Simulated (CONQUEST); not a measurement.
Density-of-states run, with input and output: CaC$_{2}$

- system: CaC$_{2}$ (6 atoms in the cell)
- method: Kohn-Sham DFT of a periodic cell, PBEsol, PseudoDojo NC PBEsol, no spin polarisation (CONQUEST 1.3)

The structure derives from a Materials Project entry. It belongs to a series of runs on one base structure; here: edges of the box strained at random at fixed volume.

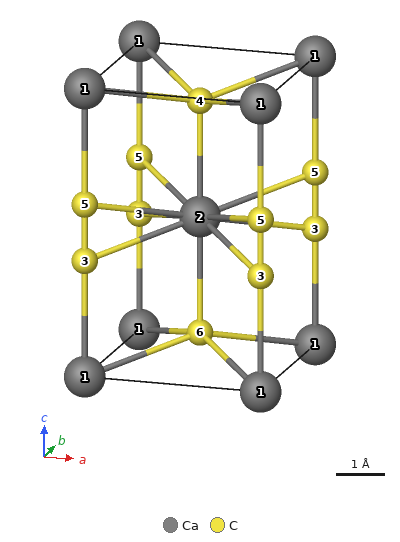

Figure 1. The structure (ball-and-stick view of the cell of the calculation, seen slightly off an axis; atoms are numbered from 1 in the order of the input). Near neighbours in the crystal (not all of them lie inside the picture): Ca has 10 C at 2.55 to 2.82 Å; C has 1 C at 1.24 Å and 5 Ca at 2.55 to 2.82 Å.

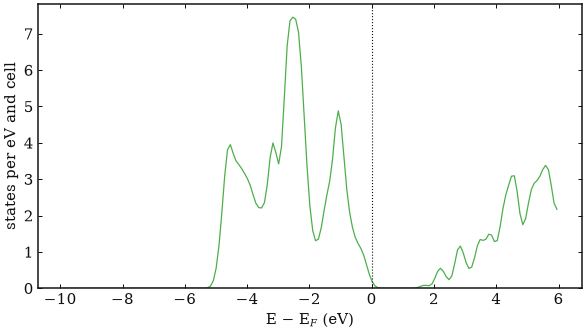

Figure 2. Density of states from the levels on the mesh of the run, whose fine structure reflects that mesh, with energies from the Fermi level of the run. At the top of the window the curve may fall because the computed bands end.

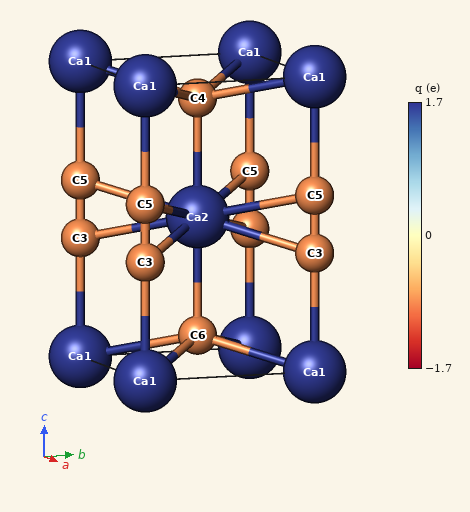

Figure 3. Mulliken charges, as the colour of each atom (ball-and-stick view of the cell of the calculation, seen slightly off an axis; atoms are numbered from 1 in the order of the input). By element: Ca +1.65 and C −0.82 e.

These pictures come from the run below.

The input
```
IO.Title CaC2
IO.Coordinates coords.dat
IO.FractionalAtomicCoords F
IO.Iprint 2
IO.Iprint_init 1
General.NumberOfSpecies 2
General.PseudopotentialType hamann
AtomMove.TypeOfRun static
AtomMove.FullStress T
Grid.GridCutoff 120
DM.SolutionMethod diagon
Diag.MPMesh T
Diag.GammaCentred T
Diag.MPMeshX 6
Diag.MPMeshY 6
Diag.MPMeshZ 4
Diag.kT 0.00734986
minE.SCTolerance 1e-6
Diag.SmearingType 1
Diag.MPOrder 1
SC.MaxIters 100
IO.AtomChargeOutput T
IO.writeDOS T
IO.write_proj_DOS T
IO.DumpChargeDensity T
IO.DumpTotPot T
%block ChemicalSpeciesLabel
1 40.080 Ca
2 12.010 C
%endblock
```

Launched with:
```bash
Conquest, then PostProcessCQ with the Process lines added to Conquest_input
```

What the program printed
```
Simulation cell dimensions:     7.3905 a0 x     7.2915 a0 x    12.0027 a0

      Atomic coordinates (a0)
         Atom         X         Y         Z  Species
            1    0.0000    0.0000    0.0000        1
            2    3.6953    3.6457    6.0013        1
            3    0.0000    0.0000    4.8264        2
            4    3.6953    3.6457   10.8277        2
            5    0.0000    0.0000    7.1763        2
            6    3.6953    3.6457    1.1750        2

         Monkhorst-Pack mesh:   6 x   6 x   4 gamma-centred
        This calculation includes non-local pseudopotentials,
         with a maximum core radius of      9.72104605

    Job title: CaC2
    Job to be run: static calculation

    Ground state search:
      Support functions represented with PAO basis
      1:1 PAO to SF mapping
      Non-spin-polarised electrons
      Solving for the K matrix using diagonalisation
      Using order  1 Methfessel-Paxton smearing

    Integration grid size:     40 x   36 x   60

    Integration grid spacing:  0.185 a0 x 0.203 a0 x 0.200 a0

    Number of species:  2
    --------------------------------------------------------
    |   #  mass (au)  Charge (e)  SF Rad (a0)  NSF  Label  |
    --------------------------------------------------------
    |   1     40.080      10.000        9.925    6  Ca     |
    |   2     12.010       4.000        6.481    8  C      |
    --------------------------------------------------------
          SCF tolerance:                 0.00000100
          SCF iterations:               100

    LibXC version:  6. 2. 2
    Using the GGA functional Perdew, Burke & Ernzerhof SOL
    Using the GGA functional Perdew, Burke & Ernzerhof SOL

           radial cut-off to be used is taken to be max PAO cut-off radius for this species:    9.721046

           greatest ang. mom. for making density from PAOs:  1

           radial cut-off to be used is taken to be max PAO cut-off radius for this species:    6.247137

           greatest ang. mom. for making density from PAOs:  1
    Minimum blocs/proc is     1350. Maximum blocs/proc is     1350
    set_atom_dens: In set_atomic_density, electrons :      36.000000000000
 matrix_size & matrix_size_padH =           44          44

    Screened ion int: energy:     -71.382509700304 Ha

    new_SC_potl: Starting.  Tolerance:  0.10000E-05

    PulayMixSC: Starting Pulay mixing, A_up =  0.500 A_dn =  0.500
    PulayMixSC: Spin non-polarised calculation.
          Harris-Foulkes Energy            :      -101.287711053262541 Ha
          GroundState Energy (kT --> 0)    :      -101.287624508711602 Ha
          Free Energy (E-TS)               :      -101.287581236436139 Ha
          DFT Total Energy                 :      -100.951692276120824 Ha
          Total number of electrons        :        35.999999999999716
    PulayMixSC: Pulay iteration     1 residual:              0.71738E-02
          Harris-Foulkes Energy            :      -101.107923222970129 Ha
          GroundState Energy (kT --> 0)    :      -101.107867727474840 Ha
          Free Energy (E-TS)               :      -101.107839979727189 Ha
          DFT Total Energy                 :      -101.104747361285504 Ha
          Total number of electrons        :        36.000012885191389
    PulayMixSC: Pulay iteration     2 residual:              0.20396E-02
          Harris-Foulkes Energy            :      -101.105588544295770 Ha
          GroundState Energy (kT --> 0)    :      -101.105535221929728 Ha
          Free Energy (E-TS)               :      -101.105508560746713 Ha
          DFT Total Energy                 :      -101.105112291895793 Ha
          Total number of electrons        :        36.000019265695371
    PulayMixSC: Pulay iteration     3 residual:              0.97819E-03
          Harris-Foulkes Energy            :      -101.105168101696165 Ha
          GroundState Energy (kT --> 0)    :      -101.105115675321244 Ha
          Free Energy (E-TS)               :      -101.105089462133790 Ha
          DFT Total Energy                 :      -101.105166016159600 Ha
          Total number of electrons        :        36.000026035256901
    PulayMixSC: Pulay iteration     4 residual:              0.30014E-04
          Harris-Foulkes Energy            :      -101.105167638026472 Ha
          GroundState Energy (kT --> 0)    :      -101.105115178058085 Ha
          Free Energy (E-TS)               :      -101.105088948073899 Ha
          DFT Total Energy                 :      -101.105166917746828 Ha
          Total number of electrons        :        36.000026573706037
    PulayMixSC: Pulay iteration     5 residual:              0.10396E-04
          Harris-Foulkes Energy            :      -101.105166989007330 Ha
          GroundState Energy (kT --> 0)    :      -101.105114485056220 Ha
          Free Energy (E-TS)               :      -101.105088233080664 Ha
          DFT Total Energy                 :      -101.105166808719062 Ha
          Total number of electrons        :        36.000027449820919
    PulayMixSC: Pulay iteration     6 residual:              0.50462E-05
          Harris-Foulkes Energy            :      -101.105167607140885 Ha
          GroundState Energy (kT --> 0)    :      -101.105115117662578 Ha
          Free Energy (E-TS)               :      -101.105088872923432 Ha
          DFT Total Energy                 :      -101.105167607017279 Ha
          Total number of electrons        :        36.000026934201401
    PulayMixSC: Pulay iteration     7 residual:              0.14336E-06
    PulayMixSC: Reached SCF tolerance of  0.14336E-06 after      7 iterations
      | Number of electrons      =        36.000027
      |* band energy as 2Tr[K.H] =       -29.109914675279644 Ha
      |  screened ion-ion energy =       -71.382509700303672 Ha
      |  Ha correction           =        -0.706539509489184 Ha
      |  XC correction           =         0.093787373240998 Ha
      | GS Energy with kT -> 0   =      -101.105115117662578 Ha
      | Free Energy as E-TS      =      -101.105088872923432 Ha
      |* Harris-Foulkes energy   =      -101.105167607140885 Ha
      |* DFT total energy        =      -101.105167607017279 Ha
      |  estimated accuracy      =        -0.000000000123606 Ha
    get_E_and_F: Change in energy during last step of electronic optimisation: -0.61813E-06

    BIBLIOGRAPHY: Please consider citing the following references in the conquest.bib file

    CONQUEST:         Bowler2002pt, Miyazaki2004, Nakata2020
    Basis:            Bowler2019
    DM:               Bowler:2006xr
    Pseudopotentials: Hamann2013, Bowler2019
    XC references from LibXC:
```

File coords.dat
```
    7.3905450186     0.0000000000     0.0000000000
    0.0000000000     7.2914742368     0.0000000000
    0.0000000000     0.0000000000    12.0026824080
6
  0.0000000000   0.0000000000   0.0000000000 1 T T T
  3.6952725093   3.6457371184   6.0013412040 1 T T T
  0.0000000000   0.0000000000   4.8263659758 2 T T T
  3.6952725093   3.6457371184  10.8277071798 2 T T T
  0.0000000000   0.0000000000   7.1763164322 2 T T T
  3.6952725093   3.6457371184   1.1749752282 2 T T T
```

File PostProcessCQ.log
```
CONQUEST charge density conversion and STM image simulation

D. R. Bowler (UCL) and A. Nakata (NIMS)

  Creating projected density of states (pDOS); also generating DOS

  Calculating density of states (DOS)
    Reading k-points from eigenvalues file, not setting from input file
    Fermi level:     -0.27040 Ha   (=    -7.358 eV)
  Reading bands between   -0.100E+13Ha and    0.100E+13Ha
  Bands     1 to    44 were written out by CONQUEST
  DOS lower limit set by user:     -1.07040 Ha
  DOS upper limit set by user:      0.22960 Ha
  Sigma set by user:     0.005000 Ha
  Dividing DOS into   401 bins of width     0.003350 Ha
 iDOS_low is    1.9999999945999949
  DOS between      -1.090 Ha and Ef integrates to       30.526 electrons
  DOS between      -1.090 Ha and       0.250 Ha integrates to       43.352 electrons

  Calculating projected density of states (DOS)
    Resolving in l
    Producing pDOS for all atoms in cell
  Opening block file: hilbert_make_blk.dat
  Original run on        1 processors
  Results of integrating pDOS between      -1.090 and       0.250 Ha (electrons per atom).
       Atom       Total        l=0        l=1        l=2
          1       5.634      0.374      5.259
          2       5.634      0.374      5.259
          3       4.815      1.634      3.181
          4       4.815      1.634      3.181
          5       4.815      1.634      3.181
          6       4.815      1.634      3.181
  Integrated pDOS:      30.526 electrons
```

Key numbers

| quantity | value |
| --- | --- |
| outcome | converged |
| space group (tolerance 0.01 Å) | Immm (71) |
| electrons treated | 36 |
| free energy | −2751.2096 eV |
| Fermi energy of the self-consistent step | −7.358 eV |
| gap on the k-point mesh | 1.73 eV |
| hardware | 1 thread of AMD EPYC (Zen 5), 16 GiB of memory available, shared host |
| wall time | 17 s |
| peak memory | 0.39 GiB |

Points of doubt noted for this run: small atomic basis.
